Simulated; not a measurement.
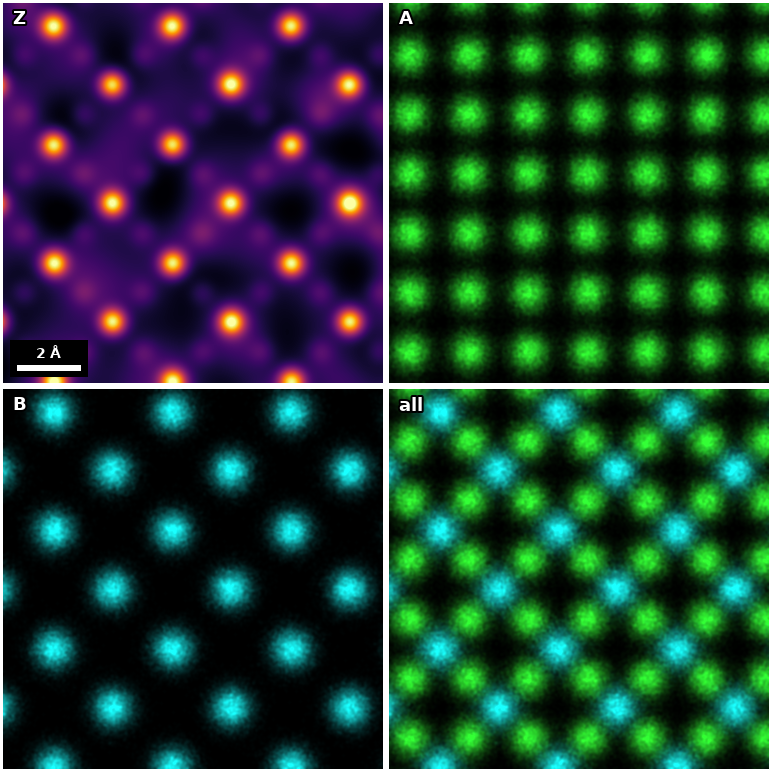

HfV2 (C2/m, No. 12) along [101]. Panel Z: Simulation: incoherent imaging, intensity Z^1.7 per atom, probe width 0.67 Å, thin sample. The probe carries 25 % of its weight in a tail 2.5 times as wide. The speckle of an amorphous layer was added. The other panels are simulated element maps (the number of atoms of one element along the beam, blurred by 0.9 Å, with counting noise; each on its own scale, no channelling); the last overlays them. Atomic positions: the input geometry of an electronic-structure calculation (not necessarily at equilibrium).

```cif
data_structure
_symmetry_space_group_name_H-M 'C2/m'
_symmetry_Int_Tables_number 12
_cell_length_a 8.8710
_cell_length_b 5.2929
_cell_length_c 5.3023
_cell_angle_alpha 90.000
_cell_angle_beta 126.499
_cell_angle_gamma 90.000
_cell_volume 200.13
loop_
_atom_site_label
_atom_site_type_symbol
_atom_site_symmetry_multiplicity
_atom_site_Wyckoff_symbol
_atom_site_fract_x
_atom_site_fract_y
_atom_site_fract_z
_atom_site_occupancy
Hf1 Hf 4 i 0.87601 0.50000 0.12952 1
V1 V 4 f 0.25000 0.75000 0.50000 1
V2 V 2 c 0.00000 0.00000 0.50000 1
V3 V 2 a 0.00000 0.00000 0.00000 1
```

> Which element does each lettered map show?

A: V, B: Hf. The projected cell (3.75 × 3.75 Å, 90°) holds 6 columns: 4 of V and 2 of Hf. No column is shared by two of the mapped elements.

Time and hardware: the r2SCAN cell relaxation behind this (6 atoms in its input) was stopped at its time limit after 30 min of wall time on one thread (processor not recorded). The program was a development build.
